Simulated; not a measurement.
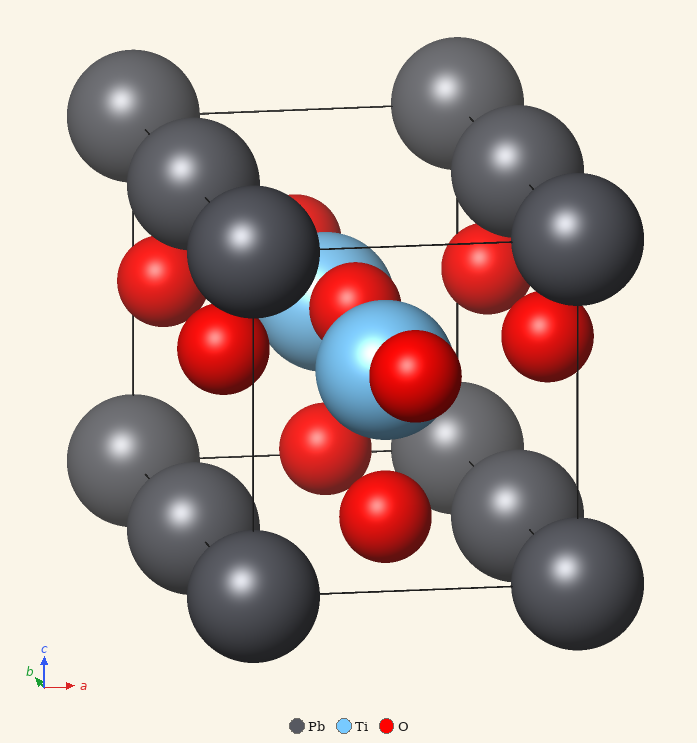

An orthographic spheres-only view of the structure, slightly off an axis. The edges of the simulation cell are marked.

```yaml
crystal:
  lattice:
    - [3.90615, 0.00000, 0.00000]
    - [0.00000, 7.81230, 0.00000]
    - [0.00000, 0.00000, 4.17464]
  atoms:
    - { symbol: Pb, position: [0.00000, 0.00000, 0.00000] }
    - { symbol: Pb, position: [0.00000, 0.50000, 0.00000] }
    - { symbol: Ti, position: [0.50000, 0.25000, 0.54100] }
    - { symbol: Ti, position: [0.50000, 0.75000, 0.54100] }
    - { symbol: O, position: [0.50000, 0.25000, 0.11480] }
    - { symbol: O, position: [0.50000, 0.75000, 0.11480] }
    - { symbol: O, position: [0.50000, 0.00000, 0.62080] }
    - { symbol: O, position: [0.50000, 0.50000, 0.62080] }
    - { symbol: O, position: [0.00000, 0.25000, 0.62080] }
    - { symbol: O, position: [0.00000, 0.75000, 0.62080] }
```

Computed with DFT, PAW plane waves, r2SCAN+U. Settings: E_cut = 500 eV, the zone sampled with 5×3×4 points, tetrahedron occupations, U_eff = 3.92 eV on Ti d, collinear spins.

Predict the Bader charges.

Ti +2.43 e; Pb +1.42 e; O -1.31 to -1.24 e.

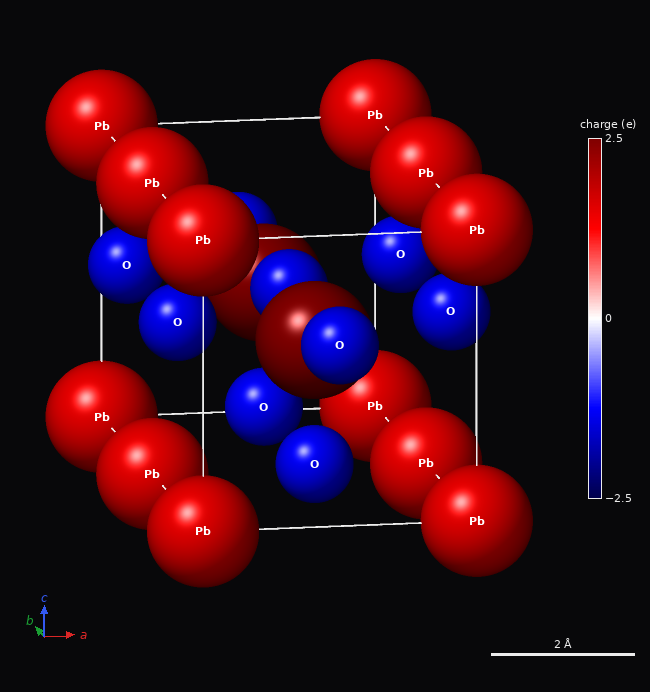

The atoms coloured by those charges.

Note that this is a measured structure from the Crystallography Open Database, scaled to 100.6 % of the listed volume, and that it hasn't been relaxed. It was the input of a calculation with the program.

Run time: the run behind this (10 atoms in its input) needed 63 s on 2 threads (processor not recorded). The program was a development build.
